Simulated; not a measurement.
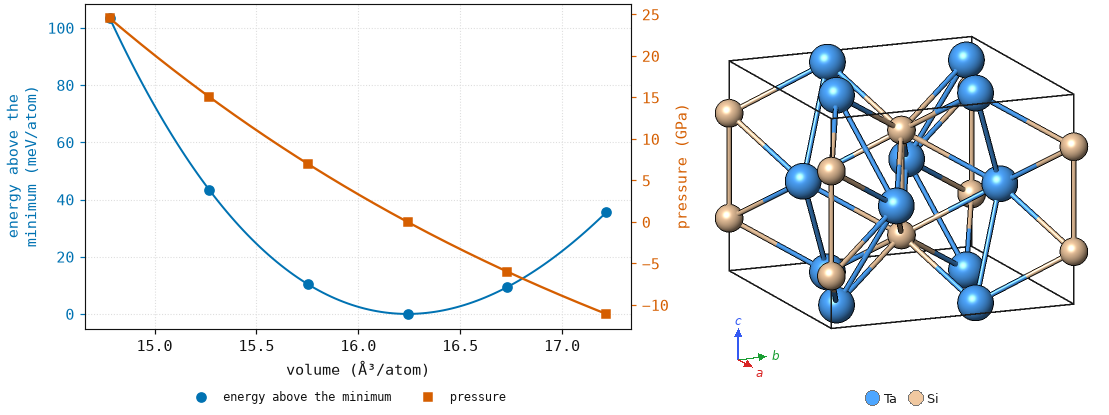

The plot gives the computed energy above the minimum and pressure against volume for Ta₂Si, space group I4/mcm (No. 140). The conventional cell is drawn beside the plot.

Cell as given: a = 5.063 Å, b = 5.063 Å, c = 5.063 Å, α = 104.59°, β = 104.59°, γ = 119.74°; 6 atoms.

How it was computed, with an electronic-structure code: third-order Birch-Murnaghan fit to density functional energies at scaled volumes of the given relaxed cell, shape and atoms relaxed at each volume (as far as symmetry leaves them free); energies count from the fitted minimum; plane waves with PAW datasets, Γ-centred k mesh. Level: PBE, no spin polarisation.

wave cutoff 420 eV; k mesh 10×10×10; occupations Gaussian; smearing width 0.1 eV.

**What equilibrium volume and bulk modulus follow from the curve?**

A third-order Birch–Murnaghan fit gives V0 = 16.24 Å³/atom, B0 = 215 GPa and B′ = 4.1.

**What does the pressure do across the range?**

It falls from 24.52 GPa at volume 14.781 Å³/atom to −11.08 GPa at 17.217 Å³/atom, and changes sign near 16.24 Å³/atom.

Wall times with 6 atoms in the input, where recorded: PBE cell relaxation, 77 s on 2 threads of Arm Neoverse V1; PBE fixed-volume relaxation (5 runs), 2.3 to 2.6 min each on one thread of AMD EPYC 7571. Each time covers all that its run computed. The hosts were shared with other jobs. The program was a development build.
